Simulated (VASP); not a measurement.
Nb4N3 (space group I4/mmm, No. 139). Coordinates: a cell listed in the Materials Project, as set up for an electronic-structure calculation.

```xyz
14
Lattice="4.4292 0.0000 0.0000 0.0000 4.4292 0.0000 0.0000 0.0000 8.7118" Properties=species:S:1:pos:R:3 pbc="T T T"
Nb    0.0000    2.2146    0.0000
Nb    0.0000    0.0000    2.2117
Nb    2.2146    2.2146    2.1442
Nb    2.2146    0.0000    0.0000
N     0.0000    0.0000    0.0000
N     0.0000    2.2146    2.1780
N     2.2146    0.0000    2.1780
Nb    2.2146    0.0000    4.3559
Nb    2.2146    2.2146    6.5676
Nb    0.0000    0.0000    6.5001
Nb    0.0000    2.2146    4.3559
N     2.2146    2.2146    4.3559
N     2.2146    0.0000    6.5339
N     0.0000    2.2146    6.5339
```

Describe how the polyhedra about Nb are linked (bonds: N–Nb below 2.5 Å).

Nb(4c): NbN4 square, sharing corners with twelve neighbours and edges with four neighbours; Nb(4e): NbN5 square pyramid, sharing edges with eight neighbours and corners with nine neighbours.

They form a three-dimensional framework of corner- and edge-sharing square pyramids and squares.

Centre to centre across a shared corner: 3.08 to 4.43 Å; across a shared edge: 3.13 Å.

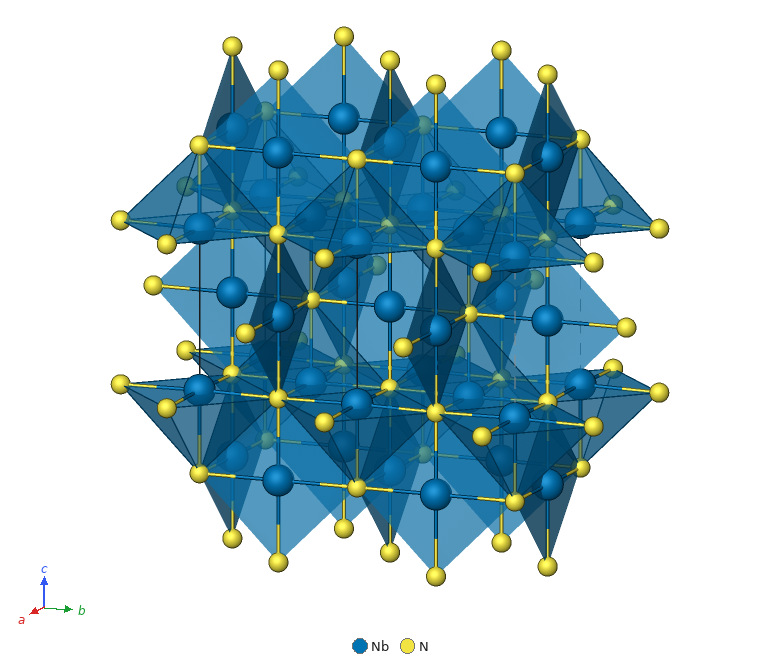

Polyhedra are drawn about Nb (bonds: N–Nb below 2.5 Å); other atoms are plain spheres.

Timing: the PBE single point behind this (7 atoms in its input) took 5.1 min (wall time) on one MPI rank of Intel Xeon 6975P-C (Granite Rapids). Launch command: `mpirun -np 1 vasp_std > vasp.out`. The host was shared with other jobs, which can slow a run.
